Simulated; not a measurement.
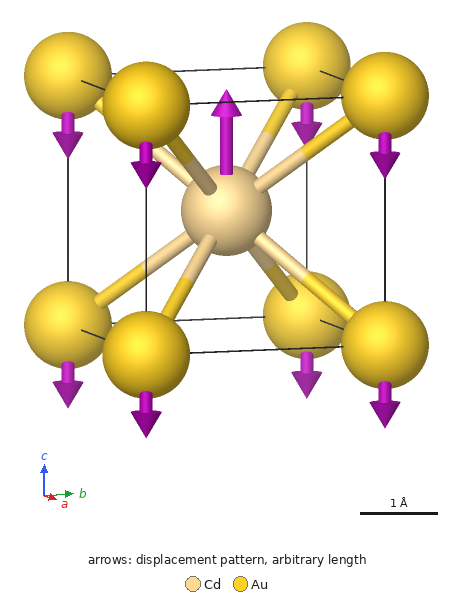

The lowest optical mode of crystalline CdAu, space group Pm-3m (No. 221), at the zone centre. The purple arrows give the relative displacements of the atoms. The picture is a ball-and-stick view of the cell of the calculation, seen slightly off an axis.

Method: DFT LDA, scalar-relativistic, plane waves, PAW.

Input
```yaml
crystal:
  lattice:
    - [3.2808426613, 0.0, 0.0]
    - [0.0, 3.2808426613, 0.0]
    - [0.0, 0.0, 3.2808426613]
  atoms:
    - { symbol: Cd, position: [0.5, 0.5, 0.5] }
    - { symbol: Au, position: [0.0, 0.0, 0.0] }
basis:
  ecutwfc: 420
kpoints:
  mp_grid: { grid: [12, 12, 12] }
hamiltonian:
  xc: lda
scf:
  occupations: { method: fermi_dirac, width: 0.15 }
output:
  eigenvalues: true
phonons:
  method: dfpt
  eigenvectors: true
```

Command:
```bash
dft run input.yaml --threads 1 --pin off --max-ram 3072MiB --backend cpu --events-out ev --progress --plain --runs-dir out
```

The frequencies depend somewhat on the k-mesh and the smearing.

Is this crystal at a minimum with respect to the drawn distortion?

Answer. Yes: this softest mode has a real frequency, and so have all others here. That speaks for this wave vector alone: the rest of the zone isn't judged here. This is the T₁u mode (triply degenerate; one member of the set is drawn) at 3.84 THz, the only optical level, infrared-active by symmetry. The Cd sublattice moves against the Au sublattice, along c; the kinetic energy is shared as Cd 64 %, Au 36 %. In this calculation the crystal has no gap, so free carriers would screen its infrared response.

Run time: a run of the LDA phonon calculation behind this took 41 s of wall time on one thread of Arm Neoverse V1, with a peak memory of 0.7 GiB. The host was shared, and the program was a development build.
